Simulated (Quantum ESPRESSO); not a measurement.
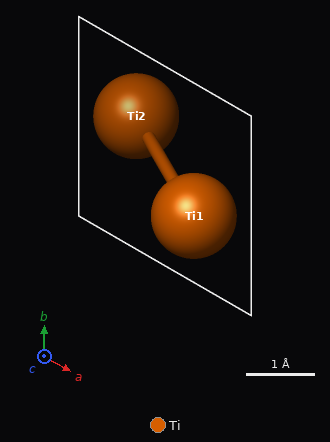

The input geometry (ball-and-stick view of the cell of the calculation, along the c axis; atoms are numbered from 1 in the order of the input).

# Electronic-structure run, with input and output: Ti (part 1 of 2)

System: Ti (P6₃/mmc, 2 atoms in the cell).
Method: Kohn-Sham DFT of a periodic cell, LDA, PseudoDojo 0.4.1 SR LDA standard, no spin polarisation (Quantum ESPRESSO 7.5).

The structure derives from an entry of the Crystallography Open Database.

### Log
```
This program is part of the open-source Quantum ESPRESSO suite
     for quantum simulation of materials; please cite
         "P. Giannozzi et al., J. Phys.:Condens. Matter 21 395502 (2009);
         "P. Giannozzi et al., J. Phys.:Condens. Matter 29 465901 (2017);
         "P. Giannozzi et al., J. Chem. Phys. 152 154105 (2020);
          URL
     in publications or presentations arising from this work. More details at

     Message from routine setup:
     using ibrav=0 with symmetry is DISCOURAGED, use correct ibrav instead

     G-vector sticks info
     --------------------
     sticks:   dense  smooth     PW     G-vecs:    dense   smooth      PW
     Sum         721     721    211                24711    24711    3981

     Using Slab Decomposition

     bravais-lattice index     =            0
     lattice parameter (alat)  =       5.5747  a.u.
     unit-cell volume          =     238.0220 (a.u.)^3
     number of atoms/cell      =            2
     number of atomic types    =            1
     number of electrons       =        24.00
     number of Kohn-Sham states=           19
     kinetic-energy cutoff     =      84.0000  Ry
     charge density cutoff     =     336.0000  Ry
     scf convergence threshold =      4.0E-10
     mixing beta               =       0.5000
     number of iterations used =            8  plain     mixing
     Exchange-correlation= SLA  PW   NOGX NOGC
                           (   1   4   0   0   0   0   0)

     celldm(1)=   5.574692  celldm(2)=   0.000000  celldm(3)=   0.000000
     celldm(4)=   0.000000  celldm(5)=   0.000000  celldm(6)=   0.000000

     crystal axes: (cart. coord. in units of alat)
               a(1) = (   1.000000   0.000000   0.000000 )
               a(2) = (  -0.500000   0.866025   0.000000 )
               a(3) = (   0.000000   0.000000   1.586441 )

     reciprocal axes: (cart. coord. in units 2 pi/alat)
               b(1) = (  1.000000  0.577350 -0.000000 )
               b(2) = (  0.000000  1.154701  0.000000 )
               b(3) = (  0.000000 -0.000000  0.630342 )

     PseudoPot. # 1 for Ti read from file:
     Ti.upf
     Pseudo is Norm-conserving + core correction, Zval = 12.0
     Generated using ONCVPSP code by D. R. Hamann
     Using radial grid of 1568 points,  6 beta functions with:
                l(1) =   0
                l(2) =   0
                l(3) =   1
                l(4) =   1
                l(5) =   2
                l(6) =   2

     atomic species   valence    mass     pseudopotential
     Ti               12.00    47.86700     Ti( 1.00)

     24 Sym. Ops., with inversion, found (12 have fractional translation)

   Cartesian axes

     site n.     atom                  positions (alat units)
         1        Ti     tau(   1) = (   0.5000000   0.2886751   1.1898305  )
         2        Ti     tau(   2) = (   0.0000000   0.5773503   0.3966102  )

     number of k points=    56  Fermi-Dirac smearing, width (Ry)=  0.0037
                       cart. coord. in units 2pi/alat
        k(    1) = (   0.0000000   0.0000000   0.0000000), wk =   0.0033333
        k(    2) = (   0.0000000   0.0000000   0.1050570), wk =   0.0066667
        k(    3) = (   0.0000000   0.0000000   0.2101140), wk =   0.0066667
        k(    4) = (   0.0000000   0.0000000  -0.3151709), wk =   0.0033333
        k(    5) = (   0.0000000   0.1154701   0.0000000), wk =   0.0200000
        k(    6) = (   0.0000000   0.1154701   0.1050570), wk =   0.0400000
        k(    7) = (   0.0000000   0.1154701   0.2101140), wk =   0.0400000
        k(    8) = (   0.0000000   0.1154701  -0.3151709), wk =   0.0200000
        k(    9) = (   0.0000000   0.2309401   0.0000000), wk =   0.0200000
        k(   10) = (   0.0000000   0.2309401   0.1050570), wk =   0.0400000
        k(   11) = (   0.0000000   0.2309401   0.2101140), wk =   0.0400000
        k(   12) = (   0.0000000   0.2309401  -0.3151709), wk =   0.0200000
        k(   13) = (   0.0000000   0.3464102   0.0000000), wk =   0.0200000
        k(   14) = (   0.0000000   0.3464102   0.1050570), wk =   0.0400000
        k(   15) = (   0.0000000   0.3464102   0.2101140), wk =   0.0400000
        k(   16) = (   0.0000000   0.3464102  -0.3151709), wk =   0.0200000
        k(   17) = (   0.0000000   0.4618802   0.0000000), wk =   0.0200000
        k(   18) = (   0.0000000   0.4618802   0.1050570), wk =   0.0400000
        k(   19) = (   0.0000000   0.4618802   0.2101140), wk =   0.0400000
        k(   20) = (   0.0000000   0.4618802  -0.3151709), wk =   0.0200000
        k(   21) = (   0.0000000  -0.5773503   0.0000000), wk =   0.0100000
        k(   22) = (   0.0000000  -0.5773503   0.1050570), wk =   0.0200000
        k(   23) = (   0.0000000  -0.5773503   0.2101140), wk =   0.0200000
        k(   24) = (   0.0000000  -0.5773503  -0.3151709), wk =   0.0100000
        k(   25) = (   0.1000000   0.1732051   0.0000000), wk =   0.0200000
        k(   26) = (   0.1000000   0.1732051   0.1050570), wk =   0.0400000
        k(   27) = (   0.1000000   0.1732051   0.2101140), wk =   0.0400000
        k(   28) = (   0.1000000   0.1732051  -0.3151709), wk =   0.0200000
        k(   29) = (   0.1000000   0.2886751   0.0000000), wk =   0.0400000
        k(   30) = (   0.1000000   0.2886751   0.1050570), wk =   0.0800000
        k(   31) = (   0.1000000   0.2886751   0.2101140), wk =   0.0800000
        k(   32) = (   0.1000000   0.2886751  -0.3151709), wk =   0.0400000
        k(   33) = (   0.1000000   0.4041452   0.0000000), wk =   0.0400000
        k(   34) = (   0.1000000   0.4041452   0.1050570), wk =   0.0800000
        k(   35) = (   0.1000000   0.4041452   0.2101140), wk =   0.0800000
        k(   36) = (   0.1000000   0.4041452  -0.3151709), wk =   0.0400000
        k(   37) = (   0.1000000   0.5196152   0.0000000), wk =   0.0400000
        k(   38) = (   0.1000000   0.5196152   0.1050570), wk =   0.0800000
        k(   39) = (   0.1000000   0.5196152   0.2101140), wk =   0.0800000
        k(   40) = (   0.1000000   0.5196152  -0.3151709), wk =   0.0400000
        k(   41) = (   0.2000000   0.3464102   0.0000000), wk =   0.0200000
        k(   42) = (   0.2000000   0.3464102   0.1050570), wk =   0.0400000
        k(   43) = (   0.2000000   0.3464102   0.2101140), wk =   0.0400000
        k(   44) = (   0.2000000   0.3464102  -0.3151709), wk =   0.0200000
        k(   45) = (   0.2000000   0.4618802   0.0000000), wk =   0.0400000
        k(   46) = (   0.2000000   0.4618802   0.1050570), wk =   0.0800000
        k(   47) = (   0.2000000   0.4618802   0.2101140), wk =   0.0800000
        k(   48) = (   0.2000000   0.4618802  -0.3151709), wk =   0.0400000
        k(   49) = (   0.2000000   0.5773503   0.0000000), wk =   0.0200000
        k(   50) = (   0.2000000   0.5773503   0.1050570), wk =   0.0400000
        k(   51) = (   0.2000000   0.5773503   0.2101140), wk =   0.0400000
        k(   52) = (   0.2000000   0.5773503  -0.3151709), wk =   0.0200000
        k(   53) = (   0.3000000   0.5196152   0.0000000), wk =   0.0200000
        k(   54) = (   0.3000000   0.5196152   0.1050570), wk =   0.0400000
        k(   55) = (   0.3000000   0.5196152   0.2101140), wk =   0.0400000
        k(   56) = (   0.3000000   0.5196152  -0.3151709), wk =   0.0200000

     Dense  grid:    24711 G-vectors     FFT dimensions: (  36,  36,  54)

     Initial potential from superposition of free atoms

     starting charge      23.9973, renormalised to      24.0000
     Starting wfcs are   20 randomized atomic wfcs

     Self-consistent Calculation

     iteration #  1     ecut=    84.00 Ry     beta= 0.50
     Davidson diagonalization with overlap
     ethr =  1.00E-02,  avg # of iterations =  3.1

     Threshold (ethr) on eigenvalues was too large:
     Diagonalizing with lowered threshold

     Davidson diagonalization with overlap
     ethr =  1.88E-04,  avg # of iterations =  4.0

     total energy              =    -237.35721321 Ry
     estimated scf accuracy    <       0.07670947 Ry

     iteration #  2     ecut=    84.00 Ry     beta= 0.50
     Davidson diagonalization with overlap
     ethr =  3.20E-04,  avg # of iterations =  2.1

     total energy              =    -237.37492461 Ry
     estimated scf accuracy    <       0.00264257 Ry

     iteration #  3     ecut=    84.00 Ry     beta= 0.50
     Davidson diagonalization with overlap
     ethr =  1.10E-05,  avg # of iterations =  3.4

     total energy              =    -237.37520117 Ry
     estimated scf accuracy    <       0.00048189 Ry

     iteration #  4     ecut=    84.00 Ry     beta= 0.50
     Davidson diagonalization with overlap
     ethr =  2.01E-06,  avg # of iterations =  2.6

     total energy              =    -237.37525735 Ry
     estimated scf accuracy    <       0.00012962 Ry

     iteration #  5     ecut=    84.00 Ry     beta= 0.50
     Davidson diagonalization with overlap
     ethr =  5.40E-07,  avg # of iterations =  2.6

     total energy              =    -237.37529806 Ry
     estimated scf accuracy    <       0.00003146 Ry

     iteration #  6     ecut=    84.00 Ry     beta= 0.50
     Davidson diagonalization with overlap
     ethr =  1.31E-07,  avg # of iterations =  2.0

     total energy              =    -237.37530339 Ry
     estimated scf accuracy    <       0.00000019 Ry

     iteration #  7     ecut=    84.00 Ry     beta= 0.50
     Davidson diagonalization with overlap
     ethr =  7.98E-10,  avg # of iterations =  5.1

     total energy              =    -237.37530367 Ry
     estimated scf accuracy    <       0.00000024 Ry

     iteration #  8     ecut=    84.00 Ry     beta= 0.50
     Davidson diagonalization with overlap
     ethr =  7.98E-10,  avg # of iterations =  2.1

     End of self-consistent calculation

          k = 0.0000 0.0000 0.0000 (  3067 PWs)   bands (ev):

   -43.4150 -43.2796 -20.3205 -19.6859 -19.6859 -19.6245 -19.5870 -19.5870
     6.7664  10.2145  13.6040  13.6040  13.6654  13.7112  14.0904  14.0904
    14.4279  14.4279  15.9405

          k = 0.0000 0.0000 0.1051 (  3074 PWs)   bands (ev):

   -43.4060 -43.2888 -20.2756 -19.6793 -19.6793 -19.6730 -19.5937 -19.5937
     6.9964  10.0878  13.3012  13.5096  13.5096  13.5877  13.9710  13.9710
    14.6685  14.6685  15.9475

          k = 0.0000 0.0000 0.2101 (  3110 PWs)   bands (ev):

   -43.3815 -43.3138 -20.1517 -19.8039 -19.6613 -19.6613 -19.6118 -19.6118
     7.6491   9.5444  12.8739  13.2740  13.4334  13.4334  13.7209  13.7209
    15.1398  15.1398  15.8682

          k = 0.0000 0.0000-0.3152 (  3122 PWs)   bands (ev):

   -43.3477 -43.3477 -19.9796 -19.9796 -19.6366 -19.6366 -19.6366 -19.6366
     8.5952   8.5952  12.9402  12.9402  13.5089  13.5089  13.5089  13.5089
    15.5882  15.5882  15.5882

          k = 0.0000 0.1155 0.0000 (  3080 PWs)   bands (ev):

   -43.4053 -43.2758 -20.2991 -19.7298 -19.7005 -19.6337 -19.6326 -19.5929
     7.0424  10.4307  13.1657  13.2009  13.7989  13.9267  14.0447  14.2637
    14.2783  14.2810  16.0170

          k = 0.0000 0.1155 0.1051 (  3077 PWs)   bands (ev):

   -43.3967 -43.2845 -20.2579 -19.7221 -19.6973 -19.6933 -19.6210 -19.6001
     7.2658  10.3146  12.8482  13.2063  13.6660  13.6749  13.9603  14.1218
    14.5902  14.6302  16.0047

          k = 0.0000 0.1155 0.2101 (  3081 PWs)   bands (ev):

   -43.3732 -43.3084 -20.1442 -19.8239 -19.6982 -19.6737 -19.6379 -19.6199
     7.9011   9.7737  12.5685  13.2004  13.2840  13.5776  13.7499  13.8725
    15.0908  15.1471  15.8838

          k = 0.0000 0.1155-0.3152 (  3092 PWs)   bands (ev):

   -43.3409 -43.3409 -19.9862 -19.9862 -19.6675 -19.6675 -19.6469 -19.6469
     8.8281   8.8281  12.7670  12.7670  13.4668  13.4668  13.6570  13.6570
    15.5653  15.5654  15.6610

          k = 0.0000 0.2309 0.0000 (  3094 PWs)   bands (ev):

   -43.3791 -43.2664 -20.2392 -19.8457 -19.7486 -19.7371 -19.6613 -19.6096
     7.8185  10.9376  12.3325  12.6594  13.6363  13.9567  14.0189  14.3483
    14.4886  14.7439  16.1590

          k = 0.0000 0.2309 0.1051 (  3088 PWs)   bands (ev):

   -43.3716 -43.2740 -20.2109 -19.8337 -19.7901 -19.7287 -19.6619 -19.6182
     8.0180  10.8615  12.1254  12.7127  13.5091  13.8664  13.8837  14.4736
    14.7313  14.7641  16.1085

          k = 0.0000 0.2309 0.2101 (  3089 PWs)   bands (ev):

   -43.3511 -43.2948 -20.1319 -19.8995 -19.7838 -19.7055 -19.6846 -19.6417
     8.5868  10.3287  12.0904  12.8126  13.1485  13.6501  13.8804  14.2856
    15.0943  15.2563  15.9134

          k = 0.0000 0.2309-0.3152 (  3074 PWs)   bands (ev):

   -43.3230 -43.3230 -20.0196 -20.0196 -19.7312 -19.7312 -19.6737 -19.6737
     9.4275   9.4275  12.4620  12.4620  13.3044  13.3044  14.0301  14.0301
    15.5506  15.5506  15.8716

          k = 0.0000 0.3464 0.0000 (  3092 PWs)   bands (ev):

   -43.3444 -43.2570 -20.1537 -19.9905 -19.8858 -19.7803 -19.7068 -19.6320
     8.9225  11.2040  11.6377  12.3252  13.5564  13.6244  13.7399  15.1291
    15.1640  15.4076  16.2704

          k = 0.0000 0.3464 0.1051 (  3097 PWs)   bands (ev):

   -43.3385 -43.2629 -20.1595 -19.9623 -19.9126 -19.7705 -19.7025 -19.6421
     9.0622  11.1618  11.5903  12.3905  13.3313  13.7183  13.8261  15.1438
    15.2385  15.3151  16.1937

          k = 0.0000 0.3464 0.2101 (  3095 PWs)   bands (ev):

   -43.3226 -43.2790 -20.1475 -20.0192 -19.8532 -19.7436 -19.7174 -19.6694
     9.4602  10.7057  11.8303  12.4815  13.1383  13.6649  13.9871  14.8376
    15.4421  15.5334  15.9869

          k = 0.0000 0.3464-0.3152 (  3092 PWs)   bands (ev):

   -43.3008 -43.3008 -20.0975 -20.0975 -19.7711 -19.7711 -19.7066 -19.7066
    10.0507  10.0507  12.2437  12.2437  13.3176  13.3176  14.3886  14.3886
    15.7100  15.7100  16.1410

          k = 0.0000 0.4619 0.0000 (  3112 PWs)   bands (ev):

   -43.3124 -43.2531 -20.1083 -20.0651 -19.9928 -19.8141 -19.7629 -19.6510
     9.9989  10.9862  11.1939  12.2595  13.3889  13.5308  13.8442  15.8588
    16.0560  16.1528  16.3306

          k = 0.0000 0.4619 0.1051 (  3114 PWs)   bands (ev):

   -43.3084 -43.2571 -20.1681 -20.0441 -19.9681 -19.8033 -19.7477 -19.6621
     9.9910  10.9175  11.4139  12.1585  13.5259  13.6399  13.8646  15.8181
    15.8901  16.0696  16.2819

          k = 0.0000 0.4619 0.2101 (  3092 PWs)   bands (ev):

   -43.2976 -43.2680 -20.2008 -20.1200 -19.8630 -19.7737 -19.7420 -19.6922
    10.0690  10.6786  11.7514  12.2272  13.5728  13.9208  14.0529  15.2185
    15.9688  16.0037  16.1908

          k = 0.0000 0.4619-0.3152 (  3094 PWs)   bands (ev):

   -43.2828 -43.2828 -20.1820 -20.1820 -19.7804 -19.7804 -19.7331 -19.7331
    10.3201  10.3201  12.1087  12.1087  13.8292  13.8292  14.5206  14.5206
    16.0787  16.0787  16.4165

          k = 0.0000-0.5774 0.0000 (  3086 PWs)   bands (ev):

   -43.2979 -43.2539 -20.1533 -20.0329 -20.0195 -19.8267 -19.7960 -19.6584
    10.5549  10.7408  11.0419  12.2874  13.3047  13.4541  14.0002  16.1446
    16.3487  16.3721  17.1699

          k = 0.0000-0.5774 0.1051 (  3098 PWs)   bands (ev):

   -43.2950 -43.2568 -20.1950 -20.0777 -19.9540 -19.8156 -19.7734 -19.6698
    10.3236  10.7635  11.4910  11.9746  13.4526  13.8831  13.9092  15.9878
    16.2203  16.3600  16.8810

          k = 0.0000-0.5774 0.2101 (  3092 PWs)   bands (ev):

   -43.2869 -43.2649 -20.2302 -20.1580 -19.8544 -19.7851 -19.7545 -19.7009
    10.2116  10.6431  11.8181  12.0523  13.7739  13.8805  14.4729  15.3122
    16.2344  16.3264  16.3555

          k = 0.0000-0.5774-0.3152 (  3088 PWs)   bands (ev):
```

Timing: the LDA band structure behind this (2 atoms in its input) needed 72 s of wall time on one thread of Arm Neoverse V2. The host was shared with other jobs, which can slow a run.
